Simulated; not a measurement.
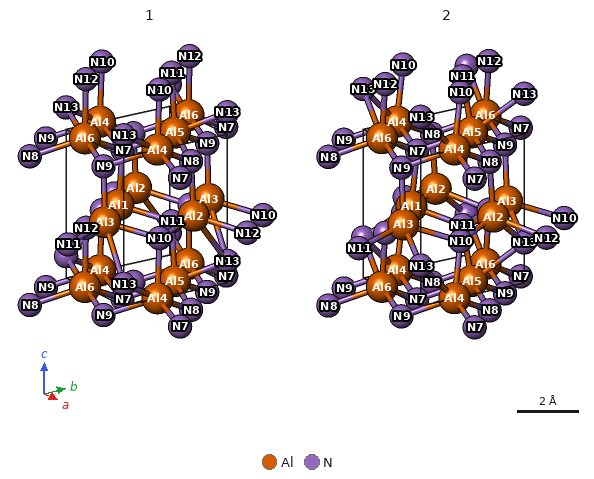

Two geometries of a defect cell of composition Al₆N₇ (cell charge −1), drawn at one scale. One is the start of a relaxation, the other its converged end. The picture is a ball-and-stick view of the cell of the calculation, reduced to other axes, seen slightly off an axis. Lengths and directions refer to the drawn axes.

The calculation used DFT PBE, scalar-relativistic, plane waves, PAW. (plane-wave cutoff 420 eV; k-point mesh 2 × 2 × 2; occupations gaussian; smearing width 0.01 eV; no spin polarisation; atoms relaxed in a fixed cell; force threshold 0.025 eV/Å; at most 45 steps)

Which geometry has the lower energy?

Answer. Structure 2 is the relaxed one. Case: N interstitial, charge -1, atoms relaxed at the host's cell. N13 moves most: 0.62 Å along +c. Largest moves by element: N 0.62 Å, Al 0.14 Å. The lattice vectors keep their values. Near-neighbour distances that change, for instance: Al1–N13 2.504 → 1.966 Å, Al4–N13 1.913 → 2.224 Å, Al4–N10 2.015 → 1.905 Å, Al1–N10 1.887 → 1.983 Å. Bond angles that change, for instance: Al4–N13–Al5 106.2° → 86.8°, Al2–N11–Al3 107.7° → 90.4°, N7–Al5–N13 177.6° → 162.7°. Over 13 accepted moves (14 points after the start) the energy falls by 0.695 eV per cell of the calculation. The largest force component goes from 1 to 0.0031 eV/Å. 1 step only repeated the SCF at the same geometry. Cost: 8 s on 4 threads of Arm Neoverse V1 (shared host), peak memory 0.4 GiB.

Limits of the set-up: the k-point mesh may be coarse for a cell with partly filled bands; the periodic images lie only 5.0 Å apart, so the values are limited by the cell's size; the cell is charged, on a uniform background, and energies carry no finite-size correction.
